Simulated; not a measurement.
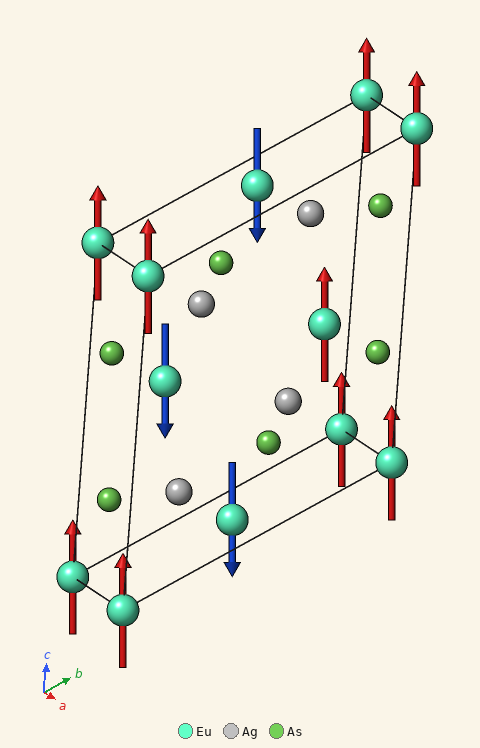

View slightly off an axis, drawn as a spheres-only model. The cell (the run's own, in a reduced setting) is outlined; an atom on or near a face, edge or corner is repeated at each equivalent position. Arrows are the site magnetic moments above 0.25 μB (those induced on non-metal atoms are left out); longer means larger, and red and blue are up and down (without spin-orbit coupling the axis itself is arbitrary).

This is one of several states within 2 meV/atom of each other for EuAgAs. The calculation used DFT, PAW plane waves, PBE+U, with 420 eV cutoff, k-points about 0.32 Å⁻¹ apart, Methfessel-Paxton smearing of 0.2 eV, U_eff = 4.86 eV on Eu f, collinear spins.

Classify the order and state the moments.

Antiferromagnetic (within this cell). Site moments: 2 Eu +6.9 μB and 2 Eu −6.9 μB. The net spin moment of the whole cell is 0.0 μB.

Note that this is a structure as deposited in the Crystallography Open Database, scaled to 102.1 % of the listed volume, and that it hasn't been relaxed. The program was used for an electronic-structure calculation on it.

The run behind this (12 atoms in its input) took 2.3 min of wall time on 2 threads (processor not recorded). The program was a development build.
